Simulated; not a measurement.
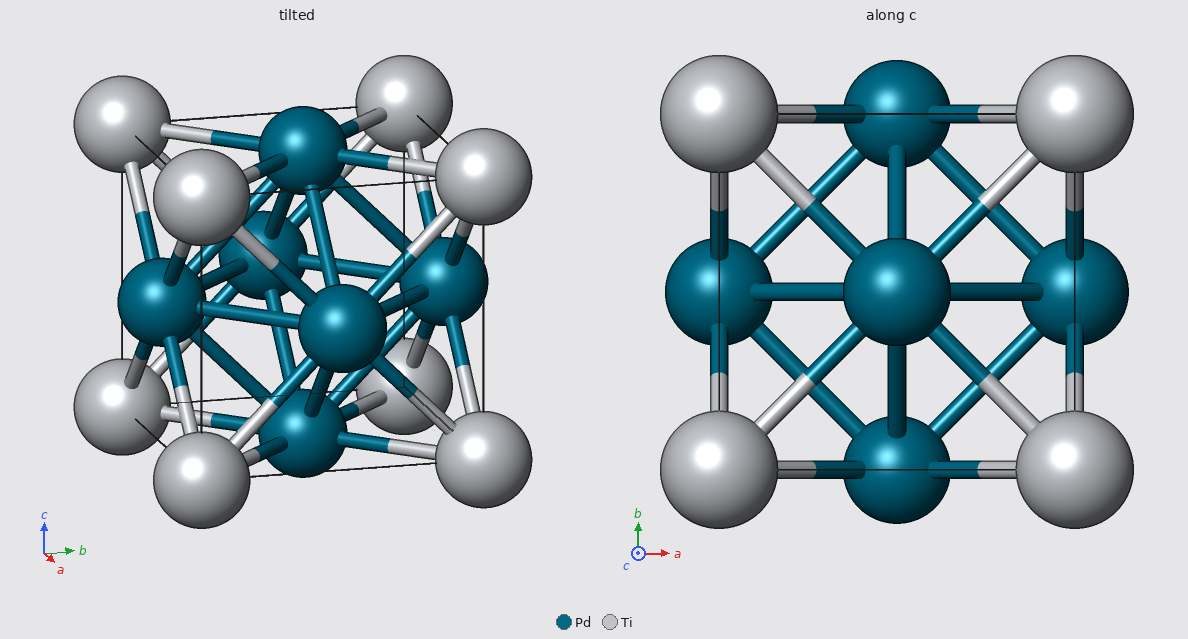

TiPd₃, Cu₃Au (L1₂) type, space group Pm-3m (No. 221), a = 3.820 Å, b = 3.820 Å, c = 3.820 Å, α = 90.00°, β = 90.00°, γ = 90.00°. Crystal structure, ball-and-stick style, seen slightly off an axis and along the c axis. The parallelepiped is the conventional unit cell. This one geometry was run with four functionals. The cell is a structure as deposited in the Crystallography Open Database.

Alike in all runs: unnamed code; potentials built-in PAW; cutoff 420 eV; k mesh 4 × 4 × 4 on the run's cell of 4 atoms; occupations fermi-dirac, width 0.05 eV; no spin polarisation; no spin-orbit coupling. All runs are metallic.

| level | pressure (GPa) |
| --- | --- |
| PBEsol | 8.8 |
| HSE06 | 11.8 |
| LDA | ? |
| PBE0 | 11.9 |

> Fill in the row of LDA.

Pressure 2.7 GPa. That is the lowest pressure of all.

> Order the levels by the equilibrium volume that these pressures point to, smallest first.

LDA (2.7 GPa), PBEsol (8.8 GPa), HSE06 (11.8 GPa), PBE0 (11.9 GPa). A higher pressure at one volume points to a larger equilibrium volume, as long as the bulk moduli are alike; rows a few tenths of a GPa apart can't be told apart.

Notes on single rows: PBEsol, HSE06, LDA and PBE0: the k mesh is coarse (spacing up to 0.41 Å⁻¹), so the values aren't converged; HSE06 and PBE0: the k mesh is coarse (spacing up to 0.41 Å⁻¹), so the values aren't converged, least of all with exact exchange.

Caveat: rows whose functional differs from that of their potentials carry a shift in pressure and volume, which can reorder them.

Timing: 4 timed runs behind this (inputs of 4 atoms) took 1.5 to 28 s of wall time each, on 2 threads of Intel Xeon Platinum 8375C (Ice Lake). Launch command: `dft run input.yaml --threads 2 --pin off --max-ram 5632MiB --backend cpu --events-out ev --progress --plain --runs-dir out`. The hosts were shared, so the times are rough. The program was a development build.
